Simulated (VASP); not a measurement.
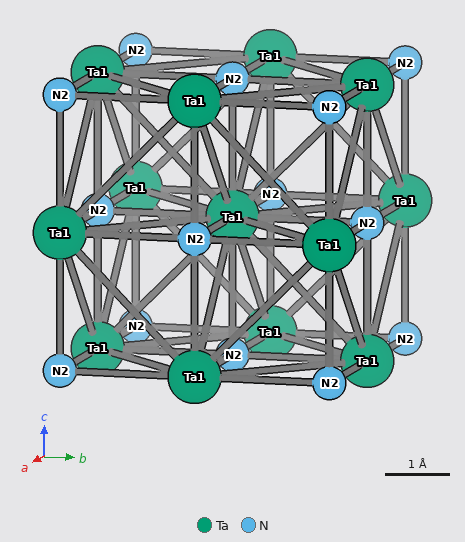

Figure 1. The input geometry of run A (ball-and-stick view of the cell 4 times as large as that of the calculation, set on its symmetry axes, seen slightly off an axis; atoms are numbered from 1 in the order of the input). Near neighbours in the crystal (not all of them lie inside the picture): Ta has 6 N at 2.21 Å and 12 Ta at 3.13 Å; N has 6 Ta at 2.21 Å.

## What a change does: single-point calculation on TaN

System: TaN (Fm-3m, 2 atoms in the cell).
Method of run A: Kohn-Sham DFT of a periodic cell, PBE, VASP PAW PBE potentials, recommended, no spin polarisation (VASP 6.6.1).

The structure derives from a Materials Project entry. 

**INCAR, run A**
```
SYSTEM = TaN
  PREC = Accurate
  ENCUT = 900
  EDIFF = 1E-8
  ISMEAR = 0
  SIGMA = 0.05
  LREAL = .FALSE.
  LASPH = .TRUE.
  NELM = 100
  ALGO = Normal
  ISIF = 2
  LWAVE = .FALSE.
  LCHARG = .FALSE.
  GGA = PE
  ADDGRID = .FALSE.
```

**KPOINTS, run A**
```
Automatic mesh
0
G
  13 13 13
  0 0 0
```

**POSCAR, run A**
```
TaN
1.0
    0.0000000000      2.2113230000      2.2113230000
    2.2113230000      0.0000000000      2.2113230000
    2.2113230000      2.2113230000      0.0000000000
Ta N
1 1
Direct
    0.5000000000      0.5000000000      0.5000000000
    0.0000000000      0.0000000000      0.0000000000
```

Command:
```bash
cat potpaw_PBE.64/Ta_pv/POTCAR potpaw_PBE.64/N/POTCAR > POTCAR
mpirun -np 1 vasp_std > vasp.out
```

Hardware: 1 thread of Intel Xeon (Sapphire Rapids), 176 GiB of memory available, shared host.

**OSZICAR and lines of OUTCAR (run A)**
```
N       E                     dE             d eps       ncg     rms          rms(c)
DAV:   1     0.119076445735E+03    0.11908E+03   -0.12787E+04  2016   0.214E+03
DAV:   2    -0.187957321101E+02   -0.13787E+03   -0.13046E+03  2248   0.455E+02
DAV:   3    -0.247324007664E+02   -0.59367E+01   -0.57430E+01  2592   0.860E+01
DAV:   4    -0.248635620177E+02   -0.13116E+00   -0.12980E+00  2420   0.115E+01
DAV:   5    -0.248654706165E+02   -0.19086E-02   -0.19077E-02  2672   0.123E+00    0.232E+01
DAV:   6    -0.219616503937E+02    0.29038E+01   -0.12448E+01  2624   0.365E+01    0.969E+00
DAV:   7    -0.218749044975E+02    0.86746E-01   -0.49762E-01  2228   0.707E+00    0.659E+00
DAV:   8    -0.218486032276E+02    0.26301E-01   -0.16621E-01  2476   0.463E+00    0.133E+00
DAV:   9    -0.218421334657E+02    0.64698E-02   -0.28159E-02  2424   0.160E+00    0.373E-01
DAV:  10    -0.218421368325E+02   -0.33668E-05   -0.20036E-03  2412   0.478E-01    0.221E-01
DAV:  11    -0.218419995810E+02    0.13725E-03   -0.29323E-04  2432   0.169E-01    0.299E-02
DAV:  12    -0.218419983954E+02    0.11856E-05   -0.24874E-05  2464   0.474E-02    0.547E-03
DAV:  13    -0.218420080488E+02   -0.96534E-05   -0.67802E-07  2424   0.829E-03    0.505E-03
DAV:  14    -0.218420212436E+02   -0.13195E-04   -0.99077E-05  2284   0.281E-03    0.506E-03
DAV:  15    -0.218420214118E+02   -0.16821E-06   -0.17703E-06  2172   0.268E-03    0.227E-03
DAV:  16    -0.218420214006E+02    0.11197E-07   -0.33453E-08  1908   0.153E-03    0.189E-03
DAV:  17    -0.218420214039E+02   -0.33074E-08   -0.57491E-09  1064   0.363E-04
   1 F= -.21842021E+02 E0= -.21841635E+02  d E =-.772490E-03
[... from OUTCAR:]
  free energy    TOTEN  =       -21.84202140 eV
  energy without entropy =      -21.84124891  energy(sigma->0) =      -21.84163516
 E-fermi :   9.4335     XC(G=0): -13.3445     alpha+bet :-15.0935
  free  energy   TOTEN  =       -21.8420214039 eV
  energy  without entropy=      -21.8412489137  energy(sigma->0) =      -21.84163516
```

For run B the input was changed thus:
```diff
-  ENCUT = 900
-  EDIFF = 1E-8
+  ENCUT = 460
+  EDIFF = 1E-7
-  SIGMA = 0.05
+  SIGMA = 0.5
-  13 13 13
+  8 8 8
```

What does this change do to the results?

The energy of run B (smearing taken to zero) is 17.7 meV per atom higher, the joint effect of these numerical settings. The pressure goes from −0.40 to −0.15 GPa. The SCF takes 15 iterations against 17. The irreducible k-points go from 84 to 29. The plane waves at Γ go from 1363.0 to 531.0. On the same kind of shared host run B took about 0.13 times as long.

**OSZICAR and lines of OUTCAR (run B)**
```
N       E                     dE             d eps       ncg     rms          rms(c)
DAV:   1     0.812061166390E+02    0.81206E+02   -0.86304E+03   704   0.129E+03
DAV:   2    -0.211766383163E+02   -0.10238E+03   -0.96971E+02   808   0.312E+02
DAV:   3    -0.248265041322E+02   -0.36499E+01   -0.35595E+01   860   0.531E+01
DAV:   4    -0.248839226212E+02   -0.57418E-01   -0.57166E-01   780   0.595E+00
DAV:   5    -0.248845092733E+02   -0.58665E-03   -0.58642E-03   848   0.507E-01    0.233E+01
DAV:   6    -0.219979099141E+02    0.28866E+01   -0.12787E+01   800   0.323E+01    0.993E+00
DAV:   7    -0.219004077306E+02    0.97502E-01   -0.46898E-01   780   0.640E+00    0.665E+00
DAV:   8    -0.218730331628E+02    0.27375E-01   -0.13844E-01   828   0.358E+00    0.106E+00
DAV:   9    -0.218683819348E+02    0.46512E-02   -0.19071E-02   780   0.111E+00    0.241E-01
DAV:  10    -0.218683596044E+02    0.22330E-04   -0.12767E-03   804   0.398E-01    0.103E-01
DAV:  11    -0.218682824675E+02    0.77137E-04   -0.22097E-04   804   0.125E-01    0.155E-02
DAV:  12    -0.218687036280E+02   -0.42116E-03   -0.11510E-05   756   0.285E-02    0.669E-03
DAV:  13    -0.218687338971E+02   -0.30269E-04   -0.29650E-04   600   0.516E-03    0.550E-03
DAV:  14    -0.218687336712E+02    0.22593E-06   -0.30178E-06   684   0.387E-03    0.662E-04
DAV:  15    -0.218687337047E+02   -0.33568E-07   -0.73055E-08   372   0.220E-03
   1 F= -.21868734E+02 E0= -.21806192E+02  d E =-.125083E+00
[... from OUTCAR:]
  free energy    TOTEN  =       -21.86873370 eV
  energy without entropy =      -21.74365120  energy(sigma->0) =      -21.80619245
 E-fermi :   9.3707     XC(G=0): -13.3422     alpha+bet :-15.0935
  free  energy   TOTEN  =       -21.8687337047 eV
  energy  without entropy=      -21.7436512043  energy(sigma->0) =      -21.80619245
```

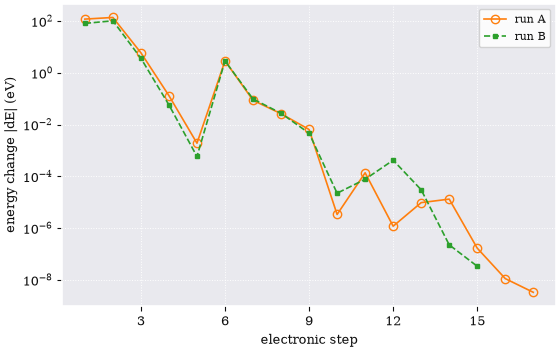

Figure 2. Convergence of the two runs: energy change |dE| against the electronic step. Run A takes 17 steps in all, and run B takes 15.

**The two runs side by side**

```tsv
quantity	run A	run B
outcome	converged	converged
free energy per atom (eV)	−10.9210	−10.9344
energy per atom, smearing taken to zero (eV)	−10.9208	−10.9031
gap on the mesh (eV)	0.00	0.00
pressure (GPa)	−0.40	−0.15
largest force (eV/Å)	0.000	0.000
SCF iterations	17	15
irreducible k-points	84	29
plane waves at Γ	1363	531
```

For both runs: Spin–orbit coupling is left out, which matters for Ta. For run B: The settings depart from the standard set-up of this series, which can bear on the numbers.

Of two timed runs behind this (PBE single point; inputs of 2 atoms), the shorter needed 5.4 s of wall time and the longer 42 s, on one MPI rank of Intel Xeon Platinum 8488C (Sapphire Rapids). The machines were shared, so the times are rough.
